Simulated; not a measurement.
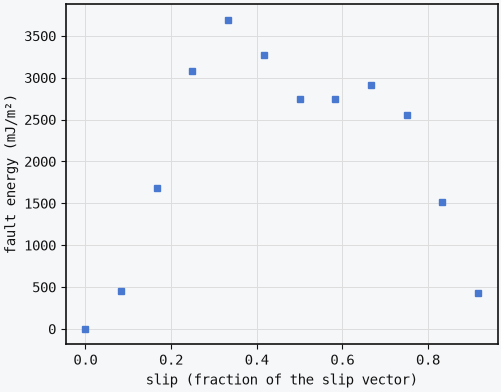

Plotted: fault energy against slip for AlN, space group P6_3mc (No. 186).

Starting cell:
```xyz
8
Lattice="-3.1302 0.0000 0.0000 -1.5651 -2.7109 0.0000 0.0000 0.0000 10.0360" Properties=species:S:1:pos:R:3 pbc="T T T"
Al   -1.5651   -0.9036    9.0787
Al   -1.5651   -0.9036    4.0607
Al   -3.1302   -1.8072    1.5517
Al   -3.1302   -1.8072    6.5697
N    -1.5651   -0.9036    0.9573
N    -1.5651   -0.9036    5.9753
N    -3.1302   -1.8072    3.4663
N    -3.1302   -1.8072    8.4843
```

Calculation: rigid slide of a crystal across a plane by tilting cell vector c, one fault a cell, unrelaxed, by plane-wave density functional theory with PAW datasets, free energies less that of the undisturbed cell; scalar-relativistic. Level: PBE, no spin polarisation.

wave cutoff 420 eV; k mesh 8×8×3; occupations Gaussian; smearing width 0.05 eV; k shift (0, 0, 0) (mesh steps); start relaxed; height of the cut 0 (fraction of cell vector c); slip vector (1, 1) (multiples of cell vectors a and b).

From this curve and the settings, what does the calculation give for the shear traction and gap on the k mesh at the same points?

The shear traction goes from 0.00 GPa at slip 0.0000 to −18.51 GPa at 0.9167, not monotonically, with a high of 32.57 GPa at 0.1667 and a low of −26.66 GPa at 0.8333. The gap on the k mesh stays open and runs from 4.034 eV at slip 0.0000 to 3.827 eV at 0.9167, with its least value, 2.488 eV, at 0.3333.

| slip (fraction of the slip vector) | shear traction (GPa) | gap on the k mesh (eV) |
| --- | --- | --- |
| 0.0000 | 0.00 | 4.034 |
| 0.0833 | 19.66 | 3.747 |
| 0.1667 | 32.57 | 3.221 |
| 0.2500 | 25.63 | 2.731 |
| 0.3333 | 0.01 | 2.488 |
| 0.4167 | −14.51 | 2.681 |
| 0.5000 | −6.11 | 3.010 |
| 0.5833 | 4.37 | 3.071 |
| 0.6667 | 0.00 | 2.937 |
| 0.7500 | −16.44 | 3.036 |
| 0.8333 | −26.66 | 3.460 |
| 0.9167 | −18.51 | 3.827 |

Limits of the calculation: odd k mesh can miss points on the zone edge.

Time and hardware: 12 of the runs behind this (PBE single point; inputs of 8 atoms) needed 0.93 to 3.1 s of wall time each (median 2.3 s), on 2 threads of Intel Xeon Platinum 8581C (Emerald Rapids). Launch command: `dft run input.yaml --threads 2 --pin off --max-ram 5120MiB --backend cpu --events-out ev --progress --plain --runs-dir out`. The hosts were shared with other jobs. The program was a development build.
